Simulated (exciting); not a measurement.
# A series of single points on Sc

System: Sc (1 atom in the cell).
Method: Kohn-Sham DFT of a periodic cell, PBE, all-electron LAPW+lo, shipped species files, no spin polarisation (exciting sodium).

The 7 runs differ only in the geometry, by an even scaling of the cell at fixed fractional positions. The structure derives from an entry of the Crystallography Open Database.

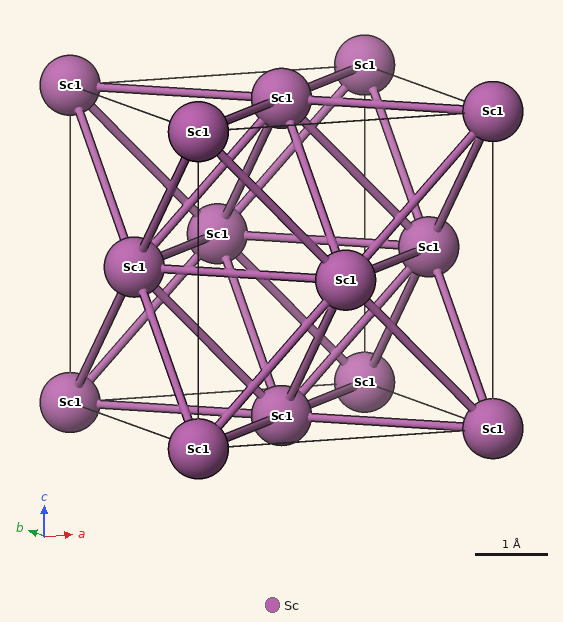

Figure 1. The structure of run 4 (ball-and-stick view of the cell 4 times as large as that of the calculation, set on its symmetry axes, seen slightly off an axis; atoms are numbered from 1 in the order of the input).

## Input of run 4
```
<input>
  <title>Sc</title>
  <structure speciespath="./" tshift="false">
    <crystal scale="1">
      <basevect>0.000000000000 4.270781041654 4.270781041654</basevect>
      <basevect>4.270781041654 0.000000000000 4.270781041654</basevect>
      <basevect>4.270781041654 4.270781041654 0.000000000000</basevect>
    </crystal>
    <species speciesfile="Sc.xml" rmt="2">
      <atom coord="0.000000000000 0.000000000000 0.000000000000"/>
    </species>
  </structure>
  <groundstate do="fromscratch" ngridk="10 10 10" rgkmax="9" gmaxvr="14" lmaxapw="10" lmaxmat="10" lmaxvr="8" xctype="GGA_PBE" stype="Fermi Dirac" swidth="0.00183747" nempty="12" ValenceRelativity="iora*" epsengy="1e-05" epspot="1e-05" maxscl="60" tforce="true" outputlevel="normal"/>
</input>
```

Command:
```bash
OMP_NUM_THREADS=1 exciting_smp
```

Lattice vectors (Å) and fractional positions of run 4:
```
   0.000000    2.260000    2.260000
   2.260000    0.000000    2.260000
   2.260000    2.260000    0.000000
Sc  0.000000  0.000000  0.000000
```

Run 5 has the same physical settings and fractional positions; its lattice vectors (Å) are:
```
   0.000000    2.274967    2.274967
   2.274967    0.000000    2.274967
   2.274967    2.274967    0.000000
```

## Results, with one run withheld

```tsv
run	volume per atom (Å³)	free energy per atom, from the lowest run given (meV)
1	21.701	68.89
2	22.163	47.76
3	22.625	30.85
4	23.086	17.97
5	23.548	?
6	24.010	2.81
7	24.472	0.00
```

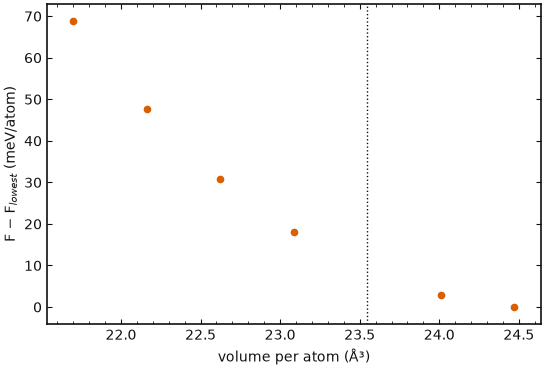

Figure 2. Free energy per atom of the runs given; the dotted line marks run 5.

Estimate the energy of run 5 from the others.

A cubic polynomial in V^(−2/3) (the Birch–Murnaghan form), fitted to the 6 runs given, misses them by at most 0.02 meV per atom. With x = V^(−2/3) − 0.12374 Å⁻², it reads F = 20.764 + 7199.7 x + 6.0321e+05 x² − 2.0656e+06 x³ (meV per atom). At run 5 it gives 8.70 meV per atom, and the run itself gives 8.64. The fit has no minimum inside this range.

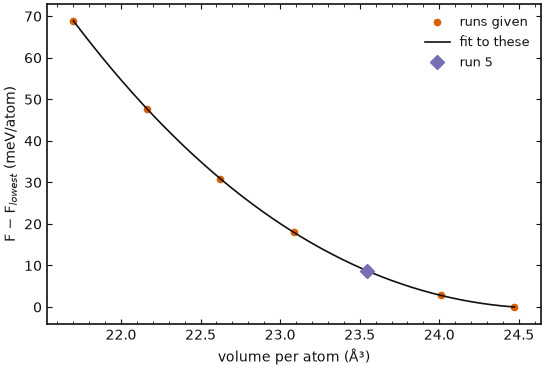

Figure 3. The fit and the withheld run.

## Some lines of the output (run 5)
```
[...]
 Total energy                               :      -764.22677414
 Fermi energy                               :         0.26423552
 DOS at Fermi energy (states/Ha/cell)       :        55.20152481
 Absolute change in total energy   (target) :  0.170595E-03  ( 0.100000E-04)
 Total energy                               :      -764.22678381
 Fermi energy                               :         0.26423543
 DOS at Fermi energy (states/Ha/cell)       :        55.20151866
 Absolute change in total energy   (target) :  0.967617E-05  ( 0.100000E-04)
 Total energy                               :      -764.22678003
 Fermi energy                               :         0.26423546
 DOS at Fermi energy (states/Ha/cell)       :        55.20151677
 Absolute change in total energy   (target) :  0.378597E-05  ( 0.100000E-04)
 Total energy                               :      -764.22677994
 DOS at Fermi energy (states/Ha/cell)       :        55.20151667
```

Wall-clock times: PBE equation of state (6 runs), 26 to 32 s each; PBE single point, 30 s. They ran on one thread of Arm Neoverse V2. This isn't a like-for-like benchmark. The hosts were shared, so the times are rough.
